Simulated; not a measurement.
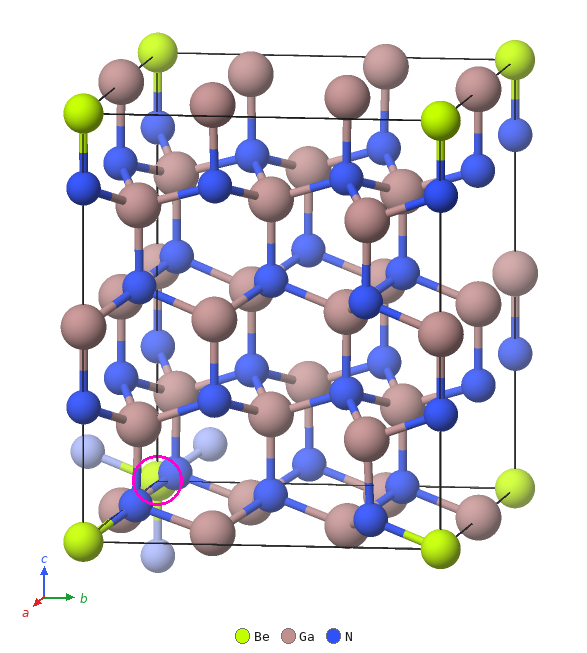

Crystal structure, ball-and-stick style, seen slightly off an axis. The wireframe shows the cell (the run's own, in a reduced setting). The neighbours of the ringed atom that lie outside the box are added in fainter colours.

The bonds drawn are Be–N up to 2.17 Å, Ga–N up to 2.45 Å (cut-off distances).

The composition is BeGa23N24.

Q: What are the neighbours of Ga?

A: Four N in a tetrahedral arrangement.

Q: How far does the bonding extend?

A: The bonds build a three-dimensional framework.

The cell started as a structure as deposited in the Crystallography Open Database, repeated into a supercell with a point defect put in. The atoms were relaxed in a fixed cell with DFT, PBE, plane-wave PAW, scalar-relativistic.

Timing: a run of the calculation behind this (48 atoms in its input) needed 4.9 min (wall time) on 4 threads of Arm Neoverse V2, with a peak memory of 4.2 GiB. The host was shared, so the time is rough. The program was a development build.
